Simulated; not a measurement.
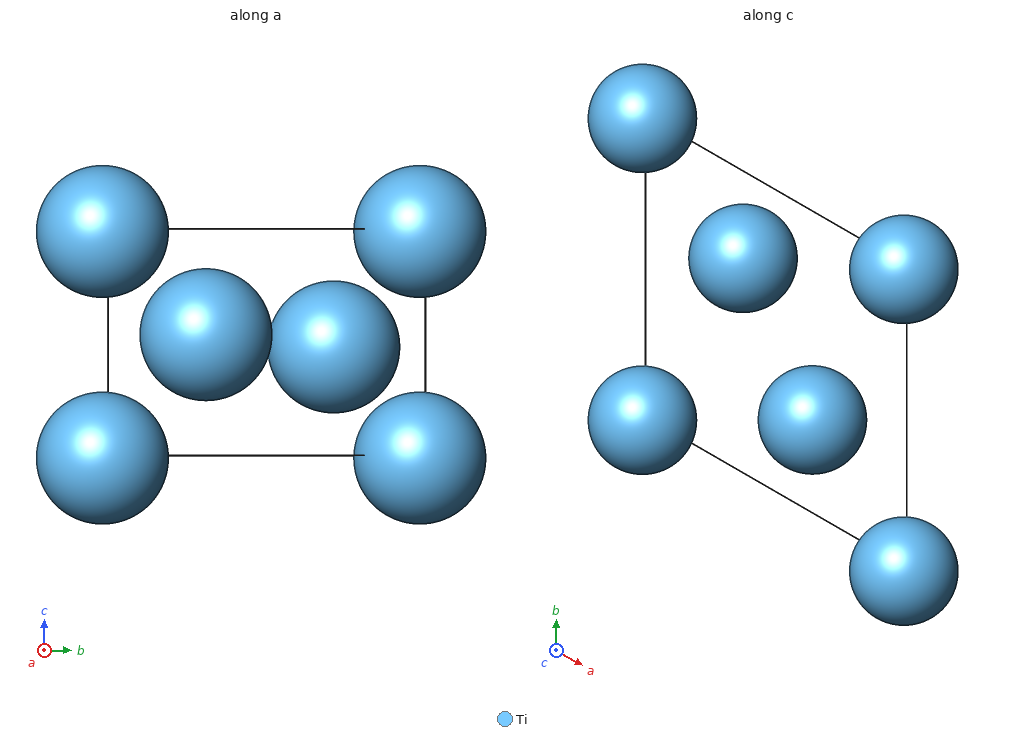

We look at a spheres-only model of the crystal along the a axis and along the c axis. The edges of the simulation cell are marked.

Input for the calculation:
```yaml
crystal:
  lattice:
    - [4.5680217014, 0.0, 0.0]
    - [-2.2840108507, 3.9560228385, 0.0]
    - [0.0, 0.0, 2.8245629376]
  atoms:
    - { symbol: Ti, position: [-0.0117986715, -0.0183446973, -0.0116619203] }
    - { symbol: Ti, position: [0.3731604136, 0.71048115, 0.4787994149] }
    - { symbol: Ti, position: [0.6386382579, 0.3078635473, 0.5328625054] }
basis:
  ecutwfc: 500
kpoints:
  mp_grid: { grid: [12, 12, 12] }
hamiltonian:
  xc: r2scan
scf:
  occupations: { method: gaussian, width: 0.15 }
output:
  forces: true
  stress: true
  eigenvalues: true
```
Run as:
```sh
dft run input.yaml --threads 1 --pin off --max-ram 2560MiB --backend cpu --events-out ev --progress --plain --runs-dir out
```

Computational set-up: unnamed code, DFT r2SCAN, scalar-relativistic, plane waves, PAW, E_cut = 500 eV, a 12×12×12 sampling of the Brillouin zone, Gaussian smearing of 0.15 eV, no spin polarisation.

Classify it as metallic or gapped, with the value.

Answer. No gap: in this calculation bands cross the Fermi level.

What is the computed pressure?

Answer. The computed pressure is 1.6 GPa (compressed: it would expand). The stress isn't hydrostatic: its largest component is 2.2 GPa in size.

Starting structure: a structure listed in the Materials Project. The cell was then strained or its atoms displaced on purpose. The program was used for an electronic-structure calculation on it.

At this level of theory the cell isn't at rest (force components up to 1.6 eV/Å), so its distances can differ from those at equilibrium, the more so the softer the solid.

Timing: the r2SCAN single point behind this (3 atoms in its input) took 3 min of wall time on one thread of virtual AMD Turin (Zen 5), with a peak memory of 1.4 GiB. The host was shared, and the program was a development build.
